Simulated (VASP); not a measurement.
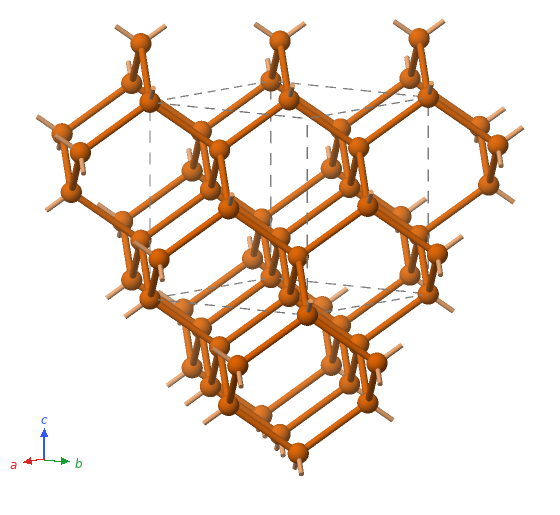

A cut-out of a periodic net derived from a crystal structure. Nodes are coloured by topological kind. Short stubs are edges that leave the cut-out.

What net is this?

A uninodal 4-connected, three-periodic net. It is the dia net, known from diamond, zinc blende and cristobalite.

Give point symbol and coordination sequence.

6^6, sequence 4, 12, 24, 42.

Origin of the net. System AlP (space group F-43m, No. 216); source of the atomic positions: coordinates from a relaxation with VASP Kohn-Sham DFT of a periodic cell, HSE06, VASP PAW PBE potentials, recommended (VASP 6.6.1). Bonds are taken as Al–P below 2.7 Å. The graph is simplified in the usual way: terminal and isolated atoms are pruned, two-connected atoms become edges. P and Al are 4-connected nodes.

Cost: the HSE06 cell relaxation behind this (2 atoms in its input) took 2.7 min on 4 MPI ranks of Intel Xeon Platinum 8488C (Sapphire Rapids). Command: `mpirun -np 4 vasp_std > vasp.out`. The host was shared with other jobs.
